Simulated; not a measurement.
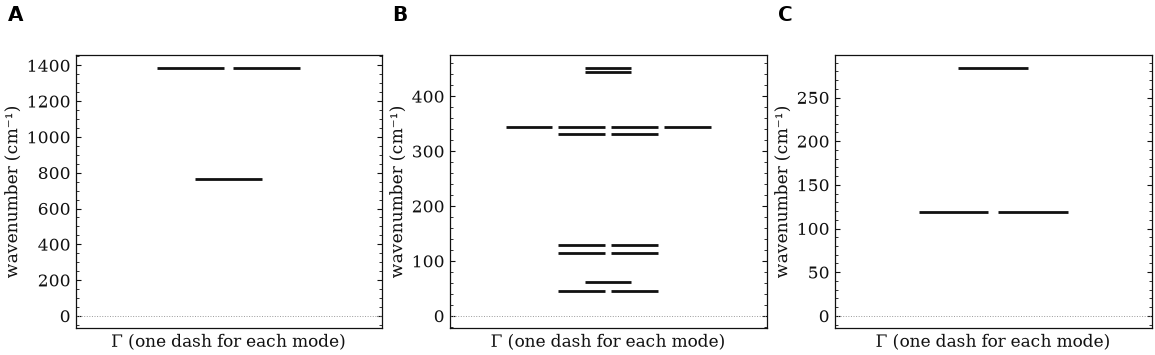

Each panel shows the zone-centre optical phonon frequencies (the three acoustic modes are left out) for one of these solids: BN, Fmm2 (No. 42), 8.8 Å³/atom; Cu, P6_3/mmc (No. 194), 10.7 Å³/atom; GeS₂, P4_2/nmc (No. 137), 20.7 Å³/atom.

How it was computed, with an electronic-structure code: harmonic phonon frequencies at the zone centre with atoms at rest in the given cell, without the long-range term of polar modes, the three translations left out, imaginary frequencies are negative; plane waves with PAW datasets, Γ-centred k mesh. Level: LDA, no spin polarisation.

Match the panels to the solids.

A is BN (modes from 762.9 to 1387.5 cm⁻¹); B is GeS₂ (modes from 46.0 to 452.0 cm⁻¹); C is Cu (modes from 118.5 to 284.1 cm⁻¹).

For Cu, limits of the calculation: metal sensitive to the k mesh.

For GeS₂, limits of the calculation: response not fully shown to be converged on the k mesh.

Run times: 3 timed runs behind this (LDA phonon) took 29 s to 2.8 min of wall time each, on 1 to 2 threads of AMD EPYC 9R45 (Zen 5) or Intel Xeon Platinum 8488C (Sapphire Rapids). The hosts were shared, and the program was a development build.
